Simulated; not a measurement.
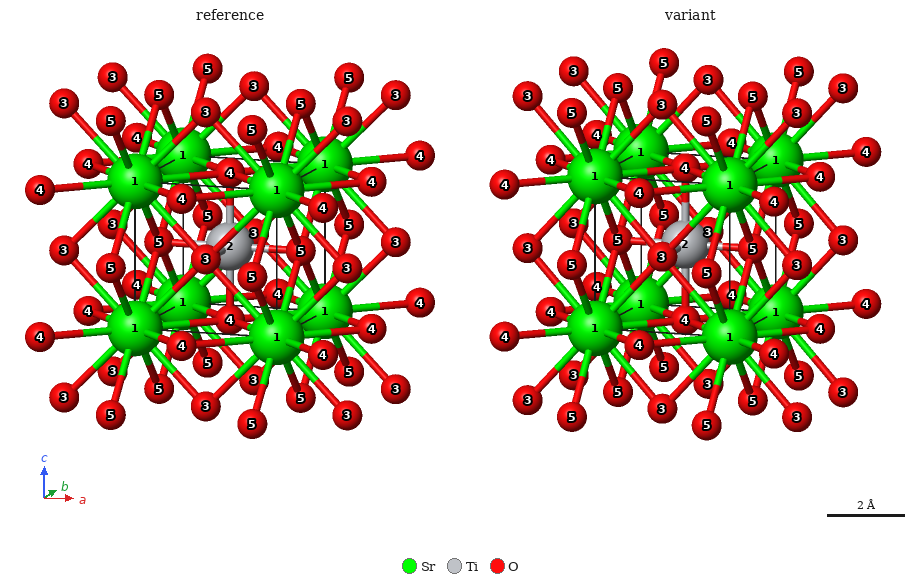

Left: crystalline SrTiO3 (built on the database structure type) at its r2SCAN-relaxed geometry. Right: the same structure after one change, at the same scale. Style: ball-and-stick. Shown: the cell of the calculation, slightly off an axis.

These are results of an electronic-structure code, DFT, r2SCAN, plane waves, PAW, not measurements. Settings: plane-wave cutoff 500 eV; k-point mesh 6 × 6 × 6; occupations fixed; no spin polarisation.

Q: Which change leads from the left to the right?

A: The cell is strained by +3.4 % along c and −4.8 % across it (volume −6.3 %). The atoms and the free axis were relaxed with r2SCAN under that strain, and this is a single point on that geometry.

Q: What does the change do?

A: Near-neighbour distances before and after: O–Sr 2.763 → 2.630 to 2.745 Å, O–Ti 1.953 → 1.859 to 2.020 Å. The space group (tolerance 0.01 Å) goes from Pm-3m (No. 221) to P4/mmm (No. 123). It costs 80.5 meV per atom. Pressure: 0.0 GPa before, 16.6 GPa after. The principal stresses (compression positive) are 0.0 GPa along c and 24.9 GPa across it. All forces vanish by symmetry.

Timing: of two timed runs behind this (r2SCAN single point; inputs of 5 atoms), the shorter took 2.3 s of wall time and the longer 3.9 s, on 4 threads of Arm Neoverse V1. The hosts were shared with other jobs. The program was a development build.
